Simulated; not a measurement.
**Run report: InSe, single-point calculation**

- system: InSe (slab, 8 atoms in the cell)
- method: DFT PBE+D3(BJ), scalar-relativistic, plane waves, PAW, PAW set soft_1, no spin polarisation

The structure derives from an entry of the Crystallography Open Database.

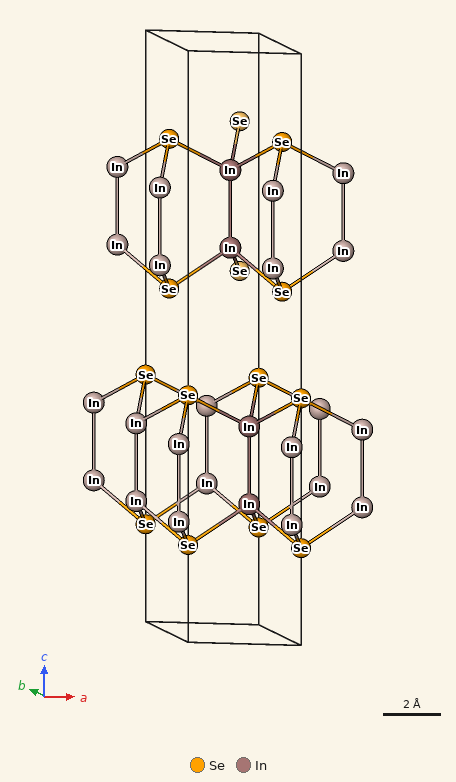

Fig. 1: The input geometry (ball-and-stick view of the cell of the calculation, with the vacuum cut short, seen slightly off an axis; neighbours outside the cell are drawn fainter). An atom can appear more than once, as a periodic image.

## The input
```yaml
crystal:
  lattice:
    - [4.0266104808, 0.0, 0.0]
    - [-2.0133052404, 3.4871469675, 0.0]
    - [0.0, 0.0, 28.2707100106]
  atoms:
    - { symbol: Se, position: [0.0, 0.0, 0.1591753443] }
    - { symbol: In, position: [0.6666666667, 0.3333333333, 0.2049979901] }
    - { symbol: In, position: [0.6666666667, 0.3333333333, 0.3038451606] }
    - { symbol: Se, position: [0.0, 0.0, 0.3496677304] }
    - { symbol: Se, position: [0.0, 0.4444444444, 0.4738244989] }
    - { symbol: In, position: [0.6666666667, 0.7777777778, 0.5196471447] }
    - { symbol: In, position: [0.6666666667, 0.7777777778, 0.6184943152] }
    - { symbol: Se, position: [0.0, 0.4444444444, 0.664316885] }
basis:
  ecutwfc: 420
kpoints:
  mp_grid: { grid: [9, 9, 1] }
hamiltonian:
  xc: pbe
  pseudopotentials: { kind: paw, paw: { folder: soft_1 } }
  dispersion: d3bj
scf:
  occupations: { method: gaussian, width: 0.05 }
output:
  forces: true
  eigenvalues: true
efield:
  axis: 3
  dipole_correction: true
  ramp_width: 0.04
```

Run on 1 thread of Arm Neoverse V1, 24 GiB of memory available, shared host.

Launched with:
```bash
dft run input.yaml --threads 1 --pin off --max-ram 3072MiB --backend cpu --events-out ev --progress --plain --runs-dir out
```

## Output
```
Engine: dft, aarch64-unknown-linux-gnu
Pseudopotentials: kind: paw
Pseudopotential: Se, paw, valence charge 16, recommended cutoff 420 eV (normal), [file]
Pseudopotential: In, paw, valence charge 13, recommended cutoff 420 eV (normal), [file]
Functional definition: PBE
  parameter kappa = 0.804
  parameter beta = 0.06672455060314922
  exchange = pbe_x(kappa = kappa, mu = beta*pi^2/3)
  correlation = pbe_c(beta = beta)
Crystal: 8 atoms, lattice volume = 396.960 Å³
Basis set: ecut = 420 eV, 7811 PW (Γ), exchange–correlation on 54×54×384 points (8 copies of the dense FFT grid, shifted against one another)
Bands: 70, of which v1, the nominal top of the filled ones, is band 58 counted from 1 (57 counted from 0)
Symmetry: 1 space group operations
k-points: 41 of 81 (time reversal used)
Non-local potential: Se, projectors of the file, l = 0: 2, l = 1: 2, l = 2: 3, l = 3: 1
Non-local potential: In, projectors of the file, l = 0: 2, l = 1: 2, l = 2: 2, l = 3: 1
PAW form: soft (Blöchl's): semilocal exchange-correlation on the pseudo side does not see the compensation charge
PAW one-centre angular grid: Se, 590 points (default); XC on 64 Gauss nodes
PAW one-centre angular grid: In, 590 points (default); XC on 64 Gauss nodes
Initial density: superposition of atomic densities (neutral atoms: chi_scale 0, normalization atom)
Initial wavefunctions: pseudopotential atomic-orbital guess
Functional: x = pbe(κ = 0.804, μ = 0.2195149727645171), c = pbe(β = 0.06672455060314922)
SCF iter   1: F=—  HF=-44275.074867 eV  |F-HF|=—  |Δ(HF+E_count)|=         —  Δρ=2.26e-2  dr2=3.97e0  ethr=3.10e-3  p=0.000 e·Å  D=1.91e-6 V/Å  ΔV_dip=-0.00 eV  dr2_dipole=1.30e-8  V_vac-E_F(+/−)=5.68/5.68 eV  ⟨swp⟩=6.9  Hψ=12000  notcnv=0  defer=14
efield: sawtooth ramp at fractional position 0.8917 (placed from the atoms, in the widest stretch of the axis that holds none; the zero of the levels goes with the place), width 0.0400; the density the first Hamiltonian is built on has a dipole p = 0.000 e·Å; the dipole correction subtracts the counter field D = 1.91e-6 V/Å, which shifts the + side's vacuum level by -0.00 eV against the − side's; the planar-averaged density in the ramp window peaks in size at 1.4e-5 e/Å³
preconditioner: auto → Resta (q_TF=auto, 2.223 Å⁻¹)  ε∞=2.4  [insulator: Δε(μ)=1.345 eV  Ē_g=13.573 eV  σ=0.050 eV  W_gap=1.00  n_scr=86 (ndim 8)  ℏωp=16.2 eV  f_vac=0.398  D(μ)=0.00/eV (n_scr^D=0)  ε∞_Penn≈2.4  vacuum switching on, ρ_ref=1.3e-2 e/Å³]
SCF iter   2: F=—  HF=-44274.216499 eV  |F-HF|=—  |Δ(HF+E_count)|=   8.58e-1  Δρ=1.11e-2  dr2=6.34e-1  ethr=3.10e-3  p=-0.000 e·Å  D=-2.26e-5 V/Å  ΔV_dip=0.00 eV  dr2_dipole=9.08e-8  V_vac-E_F(+/−)=5.68/5.68 eV  ⟨swp⟩=3.1  Hψ=4224  notcnv=0  defer=300
SCF iter   3: F=—  HF=-44274.156503 eV  |F-HF|=—  |Δ(HF+E_count)|=   6.00e-2  Δρ=5.92e-3  dr2=1.39e-1  ethr=5.46e-4  p=0.000 e·Å  D=4.89e-5 V/Å  ΔV_dip=-0.00 eV  dr2_dipole=2.63e-7  V_vac-E_F(+/−)=5.29/5.29 eV  ⟨swp⟩=3.3  Hψ=4220  notcnv=0  defer=300
SCF iter   4: F=—  HF=-44274.155570 eV  |F-HF|=—  |Δ(HF+E_count)|=   9.33e-4  Δρ=1.19e-3  dr2=6.75e-3  ethr=1.20e-4  p=-0.000 e·Å  D=-1.32e-4 V/Å  ΔV_dip=0.00 eV  dr2_dipole=2.31e-6  V_vac-E_F(+/−)=5.20/5.19 eV  ⟨swp⟩=2.0  Hψ=3380  notcnv=0  defer=300
SCF iter   5: F=—  HF=-44274.158237 eV  |F-HF|=—  |Δ(HF+E_count)|=   2.67e-3  Δρ=4.44e-4  dr2=7.88e-3  ethr=5.82e-6  p=0.001 e·Å  D=3.85e-4 V/Å  ΔV_dip=-0.01 eV  dr2_dipole=1.90e-5  V_vac-E_F(+/−)=5.10/5.11 eV  ⟨swp⟩=2.2  Hψ=4172  notcnv=0  defer=300
SCF iter   6: F=—  HF=-44274.157858 eV  |F-HF|=—  |Δ(HF+E_count)|=   3.79e-4  Δρ=2.57e-4  dr2=2.04e-3  ethr=5.82e-6  p=-0.000 e·Å  D=-2.24e-4 V/Å  ΔV_dip=0.01 eV  dr2_dipole=6.38e-6  V_vac-E_F(+/−)=5.17/5.16 eV  ⟨swp⟩=1.9  Hψ=3008  notcnv=0  defer=300
SCF iter   7: F=—  HF=-44274.157817 eV  |F-HF|=—  |Δ(HF+E_count)|=   4.12e-5  Δρ=9.77e-5  dr2=1.25e-4  ethr=1.76e-6  p=0.000 e·Å  D=7.08e-6 V/Å  ΔV_dip=-0.00 eV  dr2_dipole=5.41e-9  V_vac-E_F(+/−)=5.15/5.15 eV  ⟨swp⟩=1.6  Hψ=2851  notcnv=0  defer=300
SCF iter   8: F=—  HF=-44274.157853 eV  |F-HF|=—  |Δ(HF+E_count)|=   3.59e-5  Δρ=2.88e-5  dr2=1.15e-5  ethr=1.08e-7  p=-0.000 e·Å  D=-2.25e-4 V/Å  ΔV_dip=0.01 eV  dr2_dipole=6.62e-6  V_vac-E_F(+/−)=5.15/5.14 eV  ⟨swp⟩=2.1  Hψ=3466  notcnv=0  defer=300
SCF iter   9: F=—  HF=-44274.157928 eV  |F-HF|=—  |Δ(HF+E_count)|=   7.54e-5  Δρ=1.66e-5  dr2=6.95e-6  ethr=9.93e-9  p=0.000 e·Å  D=2.19e-4 V/Å  ΔV_dip=-0.01 eV  dr2_dipole=6.11e-6  V_vac-E_F(+/−)=5.14/5.15 eV  ⟨swp⟩=2.1  Hψ=4549  notcnv=0  defer=300
SCF iter  10: F=—  HF=-44274.157927 eV  |F-HF|=—  |Δ(HF+E_count)|=   8.29e-7  Δρ=6.89e-6  dr2=4.35e-7  ethr=5.99e-9  p=0.000 e·Å  D=4.65e-5 V/Å  ΔV_dip=-0.00 eV  dr2_dipole=2.71e-7  V_vac-E_F(+/−)=5.14/5.14 eV  ⟨swp⟩=1.8  Hψ=2814  notcnv=0  defer=300
SCF iter  11: F=-44274.157927 eV  HF=-44274.157927 eV  |F-HF|=1.61e-8  |Δ(HF+E_count)|=   1.23e-7  Δρ=3.04e-6  dr2=5.59e-8  ethr=8.62e-11  p=0.000 e·Å  D=1.48e-5 V/Å  ΔV_dip=-0.00 eV  dr2_dipole=2.30e-8  V_vac-E_F(+/−)=5.14/5.14 eV  ⟨swp⟩=14.6  Hψ=13933  notcnv=0
SCF 1 converged in 11 iterations: F = -44274.157927 eV  dr2 = 5.59e-8
  greatest PAW one-centre occupation: 1.000 electrons in one spin orbital (limit 2), on the Se atom at site 4 (counted from 0), in its partial waves of l = 2
```

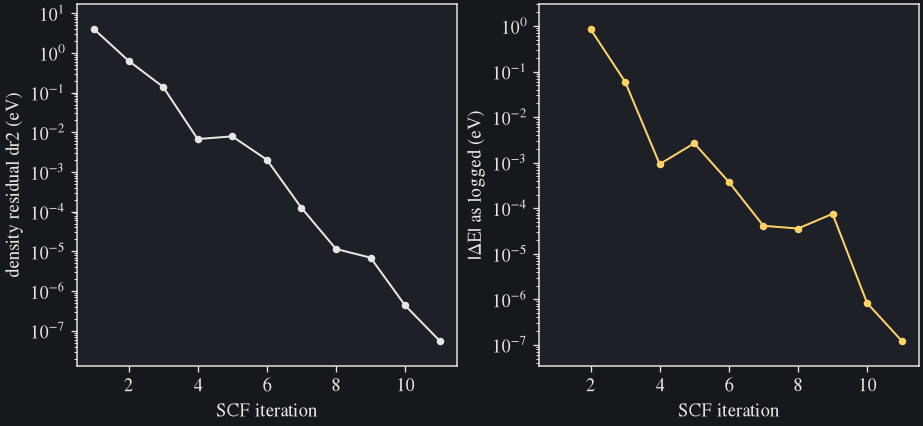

Fig. 2: Convergence of the self-consistent field: density residual dr2 and size of the energy change against the SCF iteration. The residual falls almost steadily, with no more than small rises.

```
SCF converged after 11 iterations
Free energy (F): -44274.157927 eV
Harris-Foulkes:  -44274.157927 eV  (|F-HF|=1.61e-8)
Internal energy: -44274.157927 eV  (E = F + TS)
E sigma→0 (E₀):  -44274.157927 eV
Fermi energy:    2.139199 eV
Dipole field:    D = -0.000130 V/Å  (p = -0.000285 e·Å, saw-weighted, corrected)
Work function:   Φ+ = 5.1446 eV   Φ− = 5.1409 eV
Levels:          The Fermi level and band energies are counted from a zero that moves with the ramp; work functions are not
--- Per-component energies (eV) ---
  E_band       = -2425.726932
  E_kinetic    = 1314.454035
  E_local      = -79058.265800  (includes V_loc(G=0)·N_el)
  E_nonlocal   = -108.721451
  E_hartree    = 39003.278948
  E_xc         = -910.421328
  E_vxc        = -716.548217  (∫ρ·V_xc dr)
  E_paw        = -25358.691361  (= ΣΔE_a)
  E_vpaw       = -1863.200740  (= ΣTr[D̂ρ^β])
  E_aug_tail   = -0.000881  (compensation charges beyond the density's cutoff)
  E_efield     = 0.000000  (sawtooth field / dipole correction)
  E_vefield    = 0.000000  (∫n·V_field dr)
  E_ewald      = 20846.205415
  E_disp       = -1.995504  (pairwise vdW)
  E_smearing   = -0.000000  (= −TS)
  E_closure    = 0.000000  (closes the sum)
  Σ components = -44274.157927   (vs F -44274.157927, Δ=0.00e0)
--- Forces (eV/Å), atoms counted from 1 ---
  atom   1  Se    -0.00028197    -0.00054493     0.00347573
  atom   2  In    -0.00042567    -0.00144514    -0.00000479
  atom   3  In     0.00490653     0.00427319     0.03491595
  atom   4  Se     0.00300790    -0.01476549     0.04973848
  atom   5  Se    -0.01128375     0.00998722    -0.04961631
  atom   6  In     0.00615475     0.00211281    -0.03501227
  atom   7  In    -0.00146451     0.00035399    -0.00008773
  atom   8  Se    -0.00061296     0.00002827    -0.00335704
  max |Σ_I F_I| component: 5.20e-5 eV/Å
--- Band table (eV; the first three rows and the last of 41) ---
  k-point 0: bands = ["-45.3665", "-45.3665", "-45.3664", "-45.3664", "-45.3504", "-45.3504", "-45.3500", "-45.3500", "-45.3402", "-45.3401", "-45.3400", "-45.3400", "-45.3302", "-45.3301", "-45.3216", "-45.3216", "-45.3213", "-45.3212", "-45.3109", "-45.3105", "-12.7234", "-12.7232", "-12.5385", "-12.5382", "-12.5381", "-12.5378", "-12.4554", "-12.4553", "-12.4552", "-12.4551", "-12.4477", "-12.4475", "-12.4474", "-12.4473", "-12.2719", "-12.2717", "-12.2717", "-12.2715", "-12.2412", "-12.2398", "-11.2668", "-11.1988", "-11.1140", "-11.0611", "-4.1152", "-4.0131", "-1.9165", "-1.6161", "0.7754", "0.8124", "0.8439", "0.8584", "0.8904", "0.8985", "0.9178", "0.9348", "0.9477", "1.4873", "2.7458", "3.2282", "4.1175", "4.1771", "6.3427", "6.3548", "6.3689", "6.3815", "6.8237", "6.9934", "7.5502", "7.5667"]
  k-point 1: bands = ["-45.3665", "-45.3664", "-45.3664", "-45.3663", "-45.3504", "-45.3503", "-45.3500", "-45.3499", "-45.3402", "-45.3401", "-45.3400", "-45.3400", "-45.3302", "-45.3301", "-45.3216", "-45.3216", "-45.3213", "-45.3212", "-45.3109", "-45.3105", "-12.7227", "-12.7224", "-12.5786", "-12.5773", "-12.5366", "-12.5365", "-12.5000", "-12.4988", "-12.4514", "-12.4512", "-12.4473", "-12.4471", "-12.4411", "-12.4409", "-12.2998", "-12.2990", "-12.2728", "-12.2727", "-12.2019", "-12.2016", "-11.1428", "-11.0776", "-10.9970", "-10.9467", "-4.0452", "-3.9570", "-1.9205", "-1.7019", "0.0876", "0.1942", "0.2469", "0.3509", "0.6789", "0.6857", "0.7726", "0.7770", "1.1094", "1.5229", "3.3689", "3.6716", "4.7042", "4.7536", "5.7502", "5.7856", "6.4729", "6.4752", "6.8897", "6.9923", "7.1676", "7.2973"]
  k-point 2: bands = ["-45.3664", "-45.3664", "-45.3663", "-45.3663", "-45.3504", "-45.3503", "-45.3500", "-45.3499", "-45.3402", "-45.3401", "-45.3400", "-45.3400", "-45.3301", "-45.3301", "-45.3217", "-45.3216", "-45.3213", "-45.3212", "-45.3108", "-45.3104", "-12.7349", "-12.7340", "-12.6477", "-12.6460", "-12.5933", "-12.5910", "-12.5346", "-12.5346", "-12.4595", "-12.4592", "-12.4270", "-12.4268", "-12.4221", "-12.4219", "-12.3192", "-12.3186", "-12.2753", "-12.2752", "-12.1598", "-12.1596", "-10.8294", "-10.7711", "-10.6995", "-10.6560", "-3.9081", "-3.8676", "-2.1603", "-2.1303", "-0.9386", "-0.7724", "-0.5211", "-0.1718", "0.3412", "0.3508", "0.4698", "0.4771", "1.1486", "1.3878", "3.9823", "4.0431", "4.3680", "4.5170", "6.0447", "6.0476", "6.2683", "6.3575", "6.6235", "6.6275", "7.3598", "7.4909"]
  k-point 40: bands = ["-45.3664", "-45.3664", "-45.3662", "-45.3662", "-45.3503", "-45.3501", "-45.3499", "-45.3498", "-45.3402", "-45.3401", "-45.3400", "-45.3400", "-45.3301", "-45.3300", "-45.3217", "-45.3216", "-45.3213", "-45.3213", "-45.3108", "-45.3104", "-12.8136", "-12.8099", "-12.7089", "-12.7053", "-12.6679", "-12.6675", "-12.5414", "-12.5411", "-12.4666", "-12.4664", "-12.3977", "-12.3975", "-12.3929", "-12.3926", "-12.3298", "-12.3293", "-12.2822", "-12.2819", "-12.1157", "-12.1155", "-10.2586", "-10.1976", "-10.1523", "-10.1118", "-4.0674", "-4.0445", "-3.1847", "-3.1422", "-1.3757", "-1.2018", "-0.5762", "-0.5261", "-0.4282", "-0.4062", "-0.2405", "0.0201", "0.6334", "0.7989", "3.8697", "3.9533", "4.0440", "4.1337", "5.8354", "5.9363", "5.9746", "6.1031", "6.3114", "6.3382", "8.1177", "8.1531"]
```

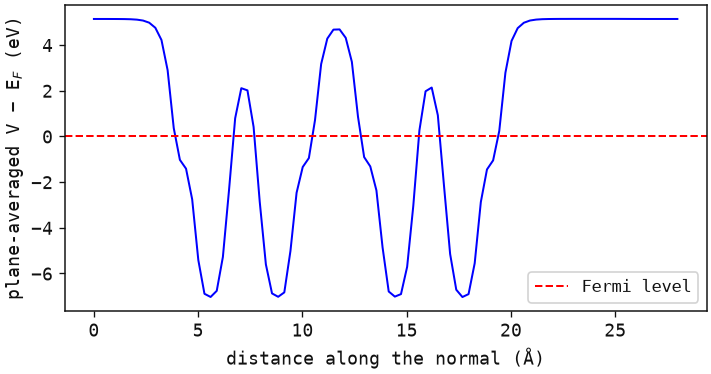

Fig. 3: Plane average of the electrostatic potential energy of an electron across the cell, from the Fermi level. The vacuum level lies 5.14 eV above the Fermi level.

## Key numbers

| quantity | value |
| --- | --- |
| outcome | converged |
| electrons treated | 116 |
| free energy | −44274.1579 eV |
| vacuum level above the Fermi level, top face | 5.14 eV |
| vacuum level above the Fermi level, bottom face | 5.14 eV |
| Fermi energy | 2.139 eV |
| gap on the k-point mesh | 1.21 eV |
| vacuum level above the Fermi level (upper face) | 5.14 eV |
| largest force (length of the vector) | 0.052 eV/Å |
| wall time | 2.6 min |
| peak memory | 1 GiB |
